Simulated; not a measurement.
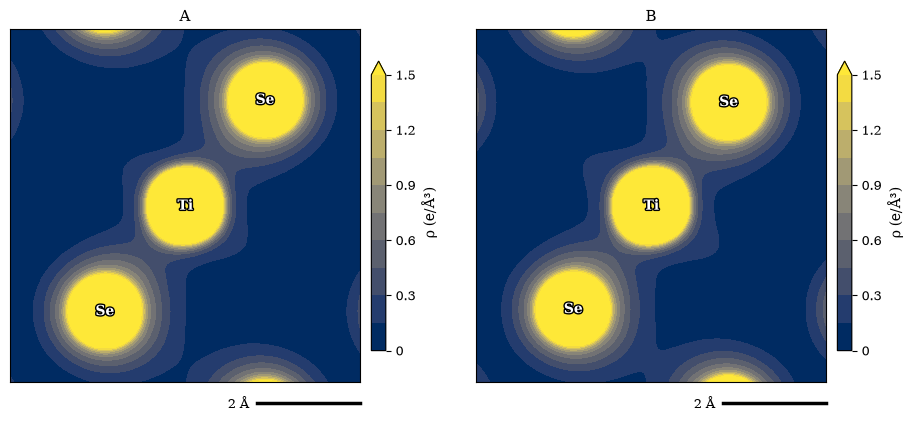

TiSe$_{2}$. The valence charge density (pseudo) of two cells that differ in size and shape, on the (110) plane of each (indices in the axes of the calculation cell), at one length scale and on one colour scale; one has 20.4 and the other 21.9 Å³ an atom.

The calculation used DFT, PBE, PAW with the program's default frozen-core files, scalar-relativistic.

In a PAW calculation such maps are meaningful between the atoms, not at the nuclei.

The larger cell:

```yaml
crystal:
  lattice:
    - [3.53600, 0.00000, 0.00000]
    - [-1.76800, 3.06227, 0.00000]
    - [0.00000, 0.00000, 6.06404]
  atoms:
    - { symbol: Ti, position: [0.00000, 0.00000, 0.00000] }
    - { symbol: Se, position: [0.33333, 0.66667, 0.25520] }
    - { symbol: Se, position: [0.66667, 0.33333, 0.74480] }
```

The smaller cell: a = 3.464 Å, b = 3.464 Å, c = 5.881 Å, α = 90.00°, β = 90.00°, γ = 120.00°.

Which is the denser cell? Describe the effect of the change.

Panel B is the smaller cell, by 7 % in volume. From the larger cell to the smaller, the shortest Ti–Se contact goes from 2.56 to 2.50 Å, and the density at its midpoint from 0.42 to 0.46 e/Å³; the pressure goes from 0.7 to 7 GPa.

Run times: of two timed runs behind this (inputs of 3 atoms), the shorter took 11 s of wall time and the longer 13 s, on one thread of Arm Neoverse V1 or Intel Xeon Platinum 8375C (Ice Lake). Launch command: `dft run input.yaml --threads 1 --pin off --max-ram 6144MiB --backend cpu --events-out ev --progress --plain --runs-dir out`. The hosts were shared with other jobs. The program was a development build.
